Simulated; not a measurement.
# TiO2 (Anatase) (I4_1/amd): band structure with HSE06

Aim: the band structure of TiO2 (Anatase) with HSE06.

Everything below comes from runs of the program. Logs are shortened: lines on timing, memory, paths and dates and some standing lists are left out, and cuts for length are marked.

## (1) Starting point

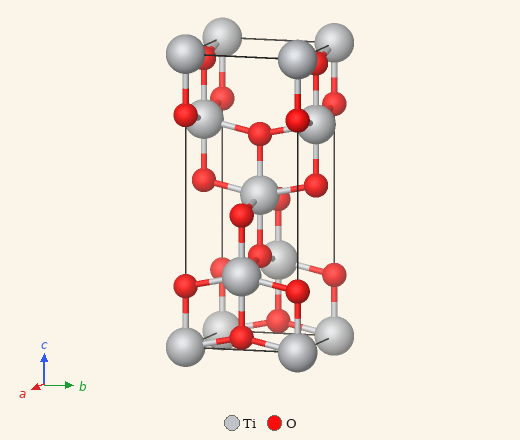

The structure, seen slightly off an axis (titanium light grey, oxygen red).

## (2) Band structure, HSE06

input

```
crystal:
  lattice:
    - [-1.8921, 1.8921, 4.7573]
    - [1.8921, -1.8921, 4.7573]
    - [1.8921, 1.8921, -4.7573]
  atoms:
    - { symbol: Ti, position: [0.75, 0.25, 0.5] }
    - { symbol: Ti, position: [0.0, 0.0, 0.0] }
    - { symbol: O, position: [0.7919, 0.7919, 0.0] }
    - { symbol: O, position: [0.5419, 0.0419, 0.5] }
    - { symbol: O, position: [0.9581, 0.4581, 0.5] }
    - { symbol: O, position: [0.2081, 0.2081, 0.0] }
hamiltonian:
  xc: hse06
  pseudopotentials: { kind: paw }
kpoints:
  mp_grid: { grid: [8, 8, 8] }
  band_path:
    path:
      - [[0.0, 0.0, 0.0], [-0.5, 0.5, 0.0], [-0.5, 0.5, -0.0790928267], [-0.2895464134, 0.2895464134, -0.2895464134], [0.0, 0.0, 0.0], [0.5, 0.5, -0.5], [0.2895464134, 0.7104535866, -0.7104535866], [0.0, 0.5, -0.5], [-0.25, 0.75, -0.25], [0.0790928267, 0.9209071733, -0.5], [0.5, 0.5, -0.5]]
      - [[-0.5, 0.5, 0.0], [-0.25, 0.75, -0.25]]
    npoints: 4
scf:
  occupations: { method: fermi_dirac, width: 0.05 }
  n_extra_bands: 15
output:
  forces: true
  stress: true
  eigenvalues: true
  fatbands: false
```

Potentials or basis: built-in PAW.

Output:

```text
Warning: output.stress: scf.convergence.dr2_threshold = 1e-7 eV (the SCF's general default) is looser than the 6e-10 eV advised for a printed stress (1e-10 eV for each atom of the cell: 6). What an SCF threshold leaves in a stress goes as its square root, and in the free energy as the threshold itself, and one threshold admits the most on a small cell: of the crystals measured, under no hybrid functional and no lock of the moments, on runs that ended without the residual-converged pass, on stresses that held no estimate of that error, the worst erred by over 100 MPa in a component at 1e-7 eV an atom and by under 5 at 1e-10. Set scf.convergence.dr2_threshold to 6e-10 eV or tighter. The threshold is an SCF's pass mark: one that does not reach it within its budget of iterations ends unconverged, or closes short of it on a stop that the run arms, and scf.convergence.dr2_threshold's page says what that costs each kind of run
Warning: output.stress: scf.exx.energy_threshold = 1e-6 eV is looser than the 6e-8 eV advised for a stress under a hybrid functional (1e-8 eV for each atom of the cell: 6). Every SCF of the exchange loop can meet its threshold on dr2 while the loop round them stops early: no threshold on dr2 bounds what that leaves in the stress. Set scf.exx.energy_threshold to 6e-8 eV or tighter. The threshold is the loop's pass mark: a loop that does not reach it within its budget of cycles ends unconverged, and scf.exx.energy_threshold's page has the law
basis.fft_grid_basis auto: the FFT boxes are laid along the combinations [[1, 0, 1], [0, 1, 1], [0, 0, 1]] of the cell's own vectors, 3.784, 3.784 and 5.458 Å long. The dense box has 27×27×40 points. Along the cell's own vectors, as sized, it would have 40×40×40, 2.19 times as many. Of the 16 symmetry operations that the crystal satisfies within crystal.symmetry.tolerance (time reversal apart; of a slab, those that keep its plane) the dense box along the cell's own vectors carries 16, and the one as laid loses 14 of those. basis.fft_grid_basis: typed keeps the cell's own vectors: state it where this run's energies or levels are differenced outside the engine with another run's, or held beside a run that keeps those vectors.
scf.n_extra_bands = 15 over 24 filled bands (N_el = 48.0): the run solves 39 bands
GPUs: using 1 of 1 available (devices: 1).
Engine: dft, x86_64-unknown-linux-gnu
Pseudopotentials: kind: paw
Pseudopotential: Ti, paw, valence charge 12, recommended cutoff 420 eV (normal), Ti.paw
Pseudopotential: O, paw, valence charge 6, recommended cutoff 420 eV (normal), O.paw
Functional definition: HSE06
  parameter a = 0.25
  parameter omega = 0.11/bohr
  exchange = pbe_x - a*pbe_x_sr(omega) + a*exact_x_sr(omega)
  correlation = pbe_c
device memory: the entry about to start is reckoned to put 2.1 GiB on a device that reports 53.0 GiB free (of which the cap on the GPU budget leaves the run 18.0 GiB)
GPU FFT provider: cuFFT
GPU libraries: cuBLAS 13.8.2, cuFFT 12.4.0, cuSOLVER 12.3.4
Crystal: 6 atoms, lattice volume = 68.125 Å³
Basis set: ecut = 420 eV, 1315 PW (Γ), FFT grids on a1+a3, a2+a3, a3, exchange–correlation on 54×54×80 points (8 copies of the dense FFT grid, shifted against one another)
Bands: 39, of which v1, the nominal top of the filled ones, is band 24 counted from 1 (23 counted from 0)
Symmetry: 16 space group operations
Space group: I41/amd (ITA 141), of the structure as read, at distance tolerance 4.1e-5 Å
k-points: 59 of 512
Non-local potential: Ti, projectors of the file, l = 0: 3, l = 1: 2, l = 2: 3, l = 3: 1
Non-local potential: O, projectors of the file, l = 0: 2, l = 1: 2, l = 2: 1
PAW form: soft (Blöchl's): semilocal exchange-correlation on the pseudo side does not see the compensation charge
[... 57 lines left out ...]
Stability not checked: this state was not tested for a lower state beside it, because the functional holds exact exchange (a hybrid, or Hartree-Fock), whose exchange loop this test does not read (fock_operator; see scf.lower_state_search)
Free energy (F): -7276.006116 eV
Frozen-core exchange: fock
Harris-Foulkes:  -7276.006116 eV  (|F-HF|=1.76e-10)
Internal energy: -7276.006116 eV  (E = F + TS)
E sigma→0 (E₀):  -7276.006116 eV
Fermi energy:    8.184281 eV
--- Per-component energies (eV) ---
  E_band       = -570.642605
  E_kinetic    = 1250.760796
  E_local      = -3547.552029  (includes V_loc(G=0)·N_el)
  E_nonlocal   = 185.461090
  E_hartree    = 1370.351903
  E_xc         = -396.715317
  E_vxc        = -498.018771  (∫ρ·V_xc dr)
  E_exx        = -157.119372  (= α·E_x^exact, valence–valence)
  E_paw        = -2658.557100  (= ΣΔE_a)
  E_vpaw       = -387.768676  (= ΣTr[D̂ρ^β])
  E_aug_tail   = 0.009982  (compensation charges beyond the density's cutoff)
  E_ewald      = -3322.195552
  E_core_change = -0.450516  (= ΣΔE_core)
  E_smearing   = -0.000000  (= −TS)
  E_closure    = -0.000001  (closes the sum)
  Σ components = -7276.006116   (vs F -7276.006116, Δ=0.00e0)
--- Forces (eV/Å), atoms counted from 1 ---
  atom   1  Ti     0.00000000     0.00000000     0.00000000
  atom   2  Ti    -0.00000000     0.00000000    -0.00000000
  atom   3  O      0.00000000     0.00000000     0.15735452
  atom   4  O     -0.00000000     0.00000000     0.15735452
  atom   5  O     -0.00000000     0.00000000    -0.15735452
  atom   6  O      0.00000000     0.00000000    -0.15735452
  max |Σ_I F_I| component: 2.78e-17 eV/Å
--- Stress (GPa, compression-positive) ---
       -2.196989      -0.000000       0.000000
       -0.000000      -2.196989      -0.000000
        0.000000      -0.000000      -1.904093
  P = ⅓ Tr σ = -2.0994 GPa (-20.994 kbar)
--- Band table (eV; the first three rows and the last of 59) ---
  k-point 0: bands = ["-54.2859", "-54.2217", "-29.1329", "-28.8787", "-28.8787", "-28.8026", "-28.8026", "-28.6950", "-13.0535", "-11.9601", "-11.7997", "-11.4415", "1.9845", "2.1721", "2.1721", "2.5453", "4.0459", "4.0531", "4.0531", "5.4945", "5.5326", "5.5326", "5.8338", "5.8338", "9.9510", "10.8174", "12.0307", "12.0307", "12.0893", "12.0893", "12.9000", "13.2237", "13.2819", "14.2610", "15.5197", "20.2148", "21.4520", "24.3894", "24.3894"]
  k-point 1: bands = ["-54.2829", "-54.2235", "-29.1308", "-28.9087", "-28.8883", "-28.8188", "-28.8019", "-28.6899", "-12.8930", "-11.8621", "-11.7309", "-11.3936", "1.8225", "1.9530", "1.9740", "2.5782", "3.7481", "4.1610", "4.2160", "5.1288", "5.1483", "5.1814", "5.5485", "6.0053", "10.5842", "10.9082", "11.3813", "11.7945", "11.8012", "12.0517", "13.4869", "13.7673", "14.0037", "14.5288", "16.1016", "20.3805", "21.5001", "22.8919", "25.0956"]
  k-point 2: bands = ["-54.2745", "-54.2290", "-29.1256", "-28.9743", "-28.9102", "-28.8584", "-28.7943", "-28.6901", "-12.4719", "-11.6398", "-11.5532", "-11.2822", "1.3013", "1.6036", "1.8525", "2.7844", "3.2017", "3.5496", "3.7883", "4.1466", "4.2847", "5.2878", "5.6598", "6.0758", "10.9524", "11.0487", "11.5214", "11.7618", "11.7665", "12.4152", "13.8036", "14.8295", "14.9282", "14.9628", "17.4803", "20.7587", "21.2117", "21.8156", "23.7757"]
  k-point 58: bands = ["-54.2539", "-54.2539", "-28.9180", "-28.9180", "-28.9075", "-28.9075", "-28.7734", "-28.7734", "-12.4204", "-12.4204", "-11.7333", "-11.7333", "2.2499", "2.2499", "2.2741", "2.2741", "4.1242", "4.1242", "4.8376", "4.8376", "4.9330", "4.9330", "6.2085", "6.2085", "10.3683", "10.3683", "11.8757", "11.8757", "12.2722", "12.2722", "12.8450", "12.8450", "13.7516", "13.7516", "17.5871", "17.5871", "24.0833", "24.0833", "24.9713"]
```

Run time: 6.1 min. Hardware: 1 × NVIDIA H100 80GB HBM3 with 2 threads of AMD EPYC 7R13 (Zen 3), shared host; peak memory 6.5 GiB.

Results:

```yaml
Free_energy: -7276.0061 eV
Pressure: -2.1 GPa
Largest_force: 0.157 eV/Å
Band_gap_on_the_k_mesh: 3.66 eV, indirect (least direct gap 3.98 eV)
Band_gap_along_the_path: 3.66 eV, indirect (least direct gap 3.98 eV)
```

Forces on the atoms (eV/Å):
```
Ti   0.000  0.000  0.000
Ti   0.000  0.000  0.000
O    0.000  0.000  0.157
O    0.000  0.000  0.157
O    0.000  0.000 -0.157
O    0.000  0.000 -0.157
```

Levels at the corners of the path, in eV from the valence-band top:
```
point  band 20  band 21  band 22  band 23  band 24  band 25  band 26  band 27  band 28  band 29
    Γ    -0.80    -0.76    -0.76    -0.46    -0.46     3.66     4.52     5.74     5.74     5.80
    X    -2.87    -2.18    -2.18    -0.01    -0.01     5.06     5.06     5.55     5.55     6.79
    Y    -2.99    -2.01    -2.01    -0.05    -0.05     5.02     5.02     5.49     5.49     6.66
    S    -1.95    -1.27    -0.99    -0.94    -0.88     4.86     5.24     5.26     5.36     6.04
    Γ    -0.80    -0.76    -0.76    -0.46    -0.46     3.66     4.52     5.74     5.74     5.80
    Z    -1.46    -1.36    -1.36    -0.08    -0.08     4.08     4.08     5.58     5.58     5.98
   S1    -1.95    -1.27    -0.99    -0.94    -0.88     4.86     5.24     5.26     5.36     6.04
    N    -2.12    -2.06    -0.99    -0.90    -0.67     4.94     5.26     5.26     5.41     6.08
    P    -3.25    -1.69    -1.69    -0.20    -0.20     5.30     5.30     5.31     5.31     6.78
   Y1    -2.99    -2.01    -2.01    -0.05    -0.05     5.02     5.02     5.49     5.49     6.66
    Z    -1.46    -1.36    -1.36    -0.08    -0.08     4.08     4.08     5.58     5.58     5.98
    X    -2.87    -2.18    -2.18    -0.01    -0.01     5.06     5.06     5.55     5.55     6.79
    P    -3.25    -1.69    -1.69    -0.20    -0.20     5.30     5.30     5.31     5.31     6.78
```

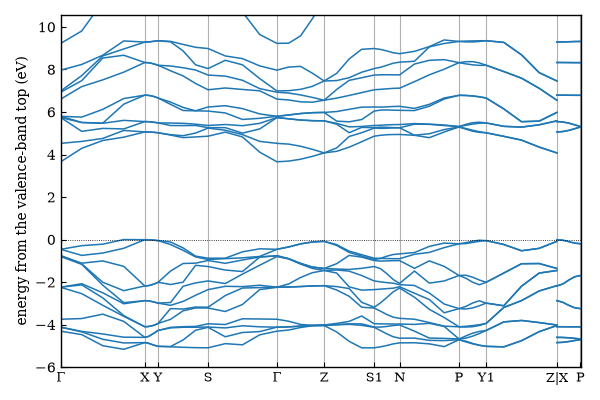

Bands along the path. Deeper bands lie below the picture.

Caveat: the pressure holds a Pulay correction of +0.5 GPa for the finite cutoff; the thresholds are loose for stress.
